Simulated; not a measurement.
Band-structure calculation, with input and output: ScF3 (part 1 of 2)

- system: ScF3 (8 atoms in the cell)
- method: DFT, PBE0, plane waves, PAW, no spin polarisation

The structure derives from a Materials Project entry. The geometry comes from this level: r2SCAN. Figures and captions count atoms from 1; the log counts them from 0 in places.

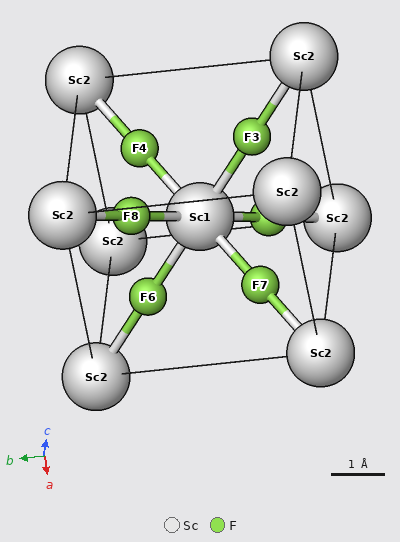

**Figure 1.** The structure (ball-and-stick view of the reduced cell, seen at an oblique angle; atoms are numbered from 1 in the order of the input). An atom can appear more than once, as a periodic image. Near neighbours in the periodic cell (some may lie outside the picture): Sc has 6 F at 2.01 Å; F has 2 Sc at 2.01 Å.

Input file
```yaml
crystal:
  lattice:
    - [2.8494610333, 1.6451370946, 4.6532032293]
    - [-2.8494610333, 1.6451370946, 4.6532032293]
    - [0.0, -3.2902741893, 4.6532032293]
  atoms:
    - { symbol: Sc, position: [0.5, 0.5, 0.5] }
    - { symbol: Sc, position: [0.0, 0.0, 0.0] }
    - { symbol: F, position: [0.7502132721, 0.25, 0.7497867279] }
    - { symbol: F, position: [0.25, 0.7497867279, 0.7502132721] }
    - { symbol: F, position: [0.7497867279, 0.7502132721, 0.25] }
    - { symbol: F, position: [0.2497867279, 0.75, 0.2502132721] }
    - { symbol: F, position: [0.75, 0.2502132721, 0.2497867279] }
    - { symbol: F, position: [0.2502132721, 0.2497867279, 0.75] }
kpoints:
  mp_grid: { grid: [4, 4, 4] }
  band_path:
    path:
      - [0.0, 0.0, 0.0]
      - [0.5, 0.5, 0.5]
      - [0.7500018928, 0.2499981072, 0.5]
      - [0.5, -0.2499981072, 0.2499981072]
      - [0.5, 0.0, 0.0]
      - [0.3749990536, -0.3749990536, 0.0]
      - [0.6250009464, 0.0, 0.3749990536]
      - [0.5, 0.0, 0.5]
    npoints: 1
hamiltonian:
  xc: pbe0
scf:
  occupations: { method: fixed }
  n_extra_bands: 6
output:
  forces: true
  stress: true
  eigenvalues: true
```

Launch command:
```bash
dft run input.yaml --threads 4 --pin off --max-ram 5529MiB --backend cpu --events-out ev --progress --plain --runs-dir out
```

Log
```
Warning: output.stress: scf.convergence.dr2_threshold = 1e-7 eV (the SCF's general default) is looser than the 8e-10 eV advised for a printed stress (1e-10 eV for each atom of the cell: 8). What an SCF threshold leaves in a stress goes as its square root, and in the free energy as the threshold itself, and one threshold admits the most on a small cell: of the crystals measured, under no hybrid functional and no lock of the moments, on runs that ended without the residual-converged pass, on stresses that held no estimate of that error, the worst erred by over 100 MPa in a component at 1e-7 eV an atom and by under 5 at 1e-10. Set scf.convergence.dr2_threshold to 8e-10 eV or tighter. The threshold is an SCF's pass mark: one that does not reach it within its budget of iterations ends unconverged, or closes short of it on a stop that the run arms, and scf.convergence.dr2_threshold's page says what that costs each kind of run
Warning: output.stress: scf.exx.energy_threshold = 1e-6 eV is looser than the 8e-8 eV advised for a stress under a hybrid functional (1e-8 eV for each atom of the cell: 8). Every SCF of the exchange loop can meet its threshold on dr2 while the loop round them stops early: no threshold on dr2 bounds what that leaves in the stress. Set scf.exx.energy_threshold to 8e-8 eV or tighter. The threshold is the loop's pass mark: a loop that does not reach it within its budget of cycles ends unconverged, and scf.exx.energy_threshold's page has the law
scf.n_extra_bands = 6 over 32 filled bands (N_el = 64.0): the run solves 38 bands
Engine: dft, x86_64-unknown-linux-gnu
Pseudopotentials: kind: paw
Pseudopotential: Sc, paw, valence charge 11, recommended cutoff 420 eV (normal), Sc.paw
Pseudopotential: F, paw, valence charge 7, recommended cutoff 420 eV (normal), F.paw
Functional definition: PBE0
  parameter a = 0.25
  parameter kappa = 0.804
  parameter beta = 0.06672455060314922
  exchange = (1 - a)*pbe_x(kappa = kappa, mu = beta*pi^2/3) + a*exact_x
  correlation = pbe_c(beta = beta)
davidson cushion auto → on  (no smearing: the cushion is to keep the highest requested band from converging to the state above it; pin scf.eigensolver.cushion to override)
Crystal: 8 atoms, lattice volume = 130.878 Å³
Basis set: ecut = 420 eV, 2637 PW (Γ), exchange–correlation on 80×80×80 points (8 copies of the dense FFT grid, shifted against one another)
Bands: 38, of which v1, the nominal top of the filled ones, is band 32 counted from 1 (31 counted from 0)
Symmetry: 12 space group operations
Space group: R-3c (ITA 167), of the structure as read, at distance tolerance 2.5e-5 Å
k-points: 13 of 64
Non-local potential: Sc, projectors of the file, l = 0: 3, l = 1: 2, l = 2: 3, l = 3: 1
Non-local potential: F, projectors of the file, l = 0: 2, l = 1: 2, l = 2: 1
PAW form: soft (Blöchl's): semilocal exchange-correlation on the pseudo side does not see the compensation charge
PAW frozen core: Sc, regenerated for the run's functional, and the local potential with it (the file was generated under x = pbe(κ = 0.804, μ = 0.2195149727645171), c = pbe(β = 0.06672455060314922))
PAW frozen core: F, regenerated for the run's functional, and the local potential with it (the file was generated under x = pbe(κ = 0.804, μ = 0.2195149727645171), c = pbe(β = 0.06672455060314922))
PAW one-centre angular grid: Sc, 590 points (default); XC on 64 Gauss nodes
PAW one-centre angular grid: F, 110 points (default); XC on 64 Gauss nodes
Initial density: superposition of atomic densities (neutral atoms: chi_scale 0, normalization atom), corrected by the library's trained network
Initial wavefunctions: pseudopotential atomic-orbital guess
Functional: x = pbe(κ = 0.804, μ = 0.2195149727645171), c = pbe(β = 0.06672455060314922), warm-up for x = 0.75 pbe(κ = 0.804, μ = 0.2195149727645171) + 0.25 exact, c = pbe(β = 0.06672455060314922)
SCF iter   1: F=—  HF=-9136.901809 eV  |F-HF|=—  |Δ(HF+E_count)|=         —  Δρ=6.01e-4  dr2=1.31e-4  ethr=1.77e-3  ⟨swp⟩=2.0  Hψ=3225  notcnv=0
preconditioner: auto → none  [insulator: Δε(μ)=6.276 eV  Ē_g=16.765 eV  n_scr=26 (ndim 8)  ℏωp=25.1 eV  f_vac=0.298]
SCF iter   2: F=-9136.902876 eV  HF=-9136.902795 eV  |F-HF|=8.12e-5  |Δ(HF+E_count)|=   9.86e-4  Δρ=5.04e-4  dr2=1.56e-4  ethr=2.04e-7  ⟨swp⟩=5.7  Hψ=2108  notcnv=0  defer=5
SCF 1 stopped early in 2 iterations: F = -9136.902876 eV  dr2 = 1.56e-4
  greatest PAW one-centre occupation: 0.998 electrons in one spin orbital (limit 2), on the Sc atom at site 1 (counted from 0), in its partial waves of l = 0
Initial density: handed on by an earlier stage of this run
Initial wavefunctions: those handed on with the density
Functional: x = 0.75 pbe(κ = 0.804, μ = 0.2195149727645171) + 0.25 exact, c = pbe(β = 0.06672455060314922)
Frozen-core exchange: fock
SCF iter   1: F=—  HF=-9138.208655 eV  |F-HF|=—  |Δ(HF+E_count)|=         —  Δρ=1.31e-2  dr2=3.04e-1  ethr=2.43e-6  ⟨swp⟩=8.0  Hψ=2550  notcnv=0
preconditioner: auto → none  [insulator: Δε(μ)=10.279 eV  Ē_g=21.226 eV  n_scr=26 (ndim 8)  ℏωp=25.1 eV  f_vac=0.298]
SCF iter   2: F=—  HF=-9138.107159 eV  |F-HF|=—  |Δ(HF+E_count)|=   1.01e-1  Δρ=8.27e-3  dr2=3.48e-2  ethr=2.43e-6  ⟨swp⟩=6.4  Hψ=2200  notcnv=0
SCF iter   3: F=—  HF=-9138.145766 eV  |F-HF|=—  |Δ(HF+E_count)|=   3.86e-2  Δρ=2.85e-3  dr2=1.07e-2  ethr=2.43e-6  ⟨swp⟩=4.6  Hψ=1903  notcnv=0
SCF iter   4: F=—  HF=-9138.141545 eV  |F-HF|=—  |Δ(HF+E_count)|=   4.22e-3  Δρ=1.13e-3  dr2=1.16e-3  ethr=2.43e-6  ⟨swp⟩=4.5  Hψ=1546  notcnv=0
SCF iter   5: F=—  HF=-9138.144720 eV  |F-HF|=—  |Δ(HF+E_count)|=   3.18e-3  Δρ=1.01e-3  dr2=1.09e-3  ethr=1.20e-6  ⟨swp⟩=4.0  Hψ=1512  notcnv=0
iter 6 solved again at ethr=5.15e-9 eV; its pass at ethr=1.20e-6 eV (dr2=3.30e-6 eV) is discarded
SCF iter   6: F=-9138.144341 eV  HF=-9138.144350 eV  |F-HF|=8.49e-6  |Δ(HF+E_count)|=   3.71e-4  Δρ=8.97e-5  dr2=6.33e-6  ethr=5.15e-9  ⟨swp⟩=4.2  Hψ=2759  notcnv=0  defer=1
SCF 2 stopped early in 6 iterations: F = -9138.144341 eV  dr2 = 6.33e-6
  Residual-converged pass: ⟨swp⟩=2.9  Hψ=1347  notcnv=0  max |occ|·‖R‖ = 6.7e-6 eV (tolerance 6.7e-6 eV)  dr2=6.36e-6  dr2_onsite=8.40e-7  max |Δocc| = 0.0e0
  greatest PAW one-centre occupation: 0.998 electrons in one spin orbital (limit 2), on the Sc atom at site 0 (counted from 0), in its partial waves of l = 0
hybrid outer 1: dexx = +5.864e-2 eV, tail = 1.05e-4 eV
Frozen-core exchange: fock
SCF iter   1: F=—  HF=-9138.145089 eV  |F-HF|=—  |Δ(HF+E_count)|=         —  Δρ=1.37e-4  dr2=1.99e-5  ethr=8.18e-7  ⟨swp⟩=3.2  Hψ=1151  notcnv=0
preconditioner: auto → none  [insulator: Δε(μ)=9.601 eV  Ē_g=20.757 eV  n_scr=26 (ndim 8)  ℏωp=25.1 eV  f_vac=0.302]
SCF iter   2: F=—  HF=-9138.145082 eV  |F-HF|=—  |Δ(HF+E_count)|=   6.95e-6  Δρ=2.80e-5  dr2=5.98e-7  ethr=3.06e-8  ⟨swp⟩=3.9  Hψ=1390  notcnv=0
SCF iter   3: F=—  HF=-9138.145087 eV  |F-HF|=—  |Δ(HF+E_count)|=   5.87e-6  Δρ=2.11e-5  dr2=4.75e-7  ethr=4.00e-10  ⟨swp⟩=4.2  Hψ=1690  notcnv=0
SCF iter   4: F=—  HF=-9138.145087 eV  |F-HF|=—  |Δ(HF+E_count)|=   1.86e-7  Δρ=5.33e-6  dr2=2.15e-8  ethr=4.00e-10  ⟨swp⟩=4.0  Hψ=1640  notcnv=0
SCF iter   5: F=—  HF=-9138.145087 eV  |F-HF|=—  |Δ(HF+E_count)|=   4.79e-9  Δρ=9.79e-7  dr2=3.43e-8  ethr=2.83e-11  ⟨swp⟩=3.0  Hψ=1406  notcnv=0
SCF iter   6: F=—  HF=-9138.145088 eV  |F-HF|=—  |Δ(HF+E_count)|=   2.81e-7  Δρ=4.33e-6  dr2=1.42e-8  ethr=1.73e-12 (applied; sched 1.00e-12)  ⟨swp⟩=5.0  Hψ=1980  notcnv=0
SCF iter   7: F=—  HF=-9138.145088 eV  |F-HF|=—  |Δ(HF+E_count)|=   5.58e-9  Δρ=6.60e-7  dr2=4.46e-9  ethr=1.58e-12 (applied; sched 1.00e-12)  ⟨swp⟩=5.0  Hψ=1786  notcnv=0
SCF iter   8: F=-9138.145088 eV  HF=-9138.145088 eV  |F-HF|=7.86e-10  |Δ(HF+E_count)|=   1.96e-8  Δρ=1.25e-6  dr2=1.30e-9  ethr=1.59e-12 (applied; sched 1.00e-12)  ⟨swp⟩=4.5  Hψ=1762  notcnv=0
SCF 3 converged in 8 iterations: F = -9138.145088 eV  dr2 = 1.30e-9
  Residual-converged pass: ⟨swp⟩=2.0  Hψ=866  notcnv=0  max |occ|·‖R‖ = 6.8e-7 eV (tolerance 8.9e-7 eV)  dr2=1.30e-9  dr2_onsite=9.35e-11  max |Δocc| = 0.0e0
hybrid outer 2: dexx = +8.669e-6 eV, tail = 8.63e-8 eV, Δε = 3.82e-3 eV (about 1.07e-4 eV left of the loop's levels), ΔF = 2.06e-5 eV/Å (tail 7.42e-5)
Frozen-core exchange: fock
SCF iter   1: F=—  HF=-9138.145089 eV  |F-HF|=—  |Δ(HF+E_count)|=         —  Δρ=3.48e-6  dr2=1.40e-8  ethr=6.74e-10  ⟨swp⟩=3.2  Hψ=1141  notcnv=0
preconditioner: auto → none  [insulator: Δε(μ)=9.595 eV  Ē_g=20.753 eV  n_scr=26 (ndim 8)  ℏωp=25.1 eV  f_vac=0.302]
SCF iter   2: F=-9138.145089 eV  HF=-9138.145089 eV  |F-HF|=6.55e-11  |Δ(HF+E_count)|=   4.04e-9  Δρ=6.83e-7  dr2=6.75e-10  ethr=1.70e-11  ⟨swp⟩=3.2  Hψ=1342  notcnv=0
SCF 4 converged in 2 iterations: F = -9138.145089 eV  dr2 = 6.75e-10
  Residual-converged pass: ⟨swp⟩=3.0  Hψ=1073  notcnv=0  max |occ|·‖R‖ = 1.9e-6 eV (tolerance 1.9e-6 eV)  dr2=6.92e-10  dr2_onsite=2.74e-11  max |Δocc| = 0.0e0
```

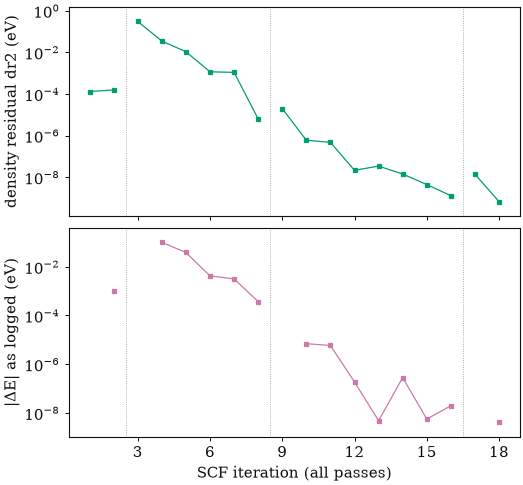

**Figure 2.** Convergence of the self-consistent field: density residual dr2 and size of the energy change against the SCF iteration. The run starts with a semilocal functional; after that each stretch between dotted lines is one SCF of the hybrid functional between two exact rebuilds of the exchange operator by the outer loop. Early passes are stopped at a loose threshold. The passes take 2, 6, 8 and 2 iterations.

```
hybrid outer 3: dexx = +2.729e-9 eV, tail = 1.48e-9 eV, Δε = 1.16e-4 eV (about 1.82e-5 eV left of the loop's levels), ΔF = 1.25e-7 eV/Å (tail 5.96e-7)
the search or the solves at the SCF's close seem to have found levels that the self-consistency loop had missed (the run counts 3). By its estimate they hold under 1e-12 electrons; where the run keeps them, the occupations were computed again with them
NSCF: frozen V_eff on 8 k-points
hybrid SCF converged: 3 outer / 16 inner (+2 warm-up), last move |dexx| = 2.73e-9 eV, tail = 1.48e-9 eV
Stability not checked: this state was not tested for a lower state beside it, because the functional holds exact exchange (a hybrid, or Hartree-Fock), whose exchange loop this test does not read (fock_operator; see scf.lower_state_search)
Free energy (F): -9138.145089 eV
Frozen-core exchange: fock
Harris-Foulkes:  -9138.145089 eV  (|F-HF|=6.55e-11)
Internal energy: -9138.145089 eV  (E = F + TS)
E sigma→0 (E₀):  -9138.145089 eV
Fermi energy:    -2.356886 eV
--- Per-component energies (eV) ---
  E_band       = -963.298455
  E_kinetic    = 1774.799214
  E_local      = -6765.220585  (includes V_loc(G=0)·N_el)
  E_nonlocal   = 581.808524
  E_hartree    = 2562.162993
  E_xc         = -533.245408
  E_vxc        = -676.127242  (∫ρ·V_xc dr)
  E_exx        = -254.975153  (= α·E_x^exact, valence–valence)
  E_paw        = -3015.515943  (= ΣΔE_a)
  E_vpaw       = -492.947539  (= ΣTr[D̂ρ^β])
  E_aug_tail   = 0.012615  (compensation charges beyond the density's cutoff)
  E_ewald      = -3487.486251
  E_core_change = -0.485090  (= ΣΔE_core)
  E_smearing   = -0.000000  (= −TS)
  E_closure    = -0.000004  (closes the sum)
  Σ components = -9138.145089   (vs F -9138.145089, Δ=0.00e0)
```

Timing: the PBE0 single point behind this (8 atoms in its input) took 48 s of wall time on 4 threads of Intel Xeon 6975P-C (Granite Rapids), with a peak memory of 2 GiB. The host was shared, so the time is rough. The program was a development build.
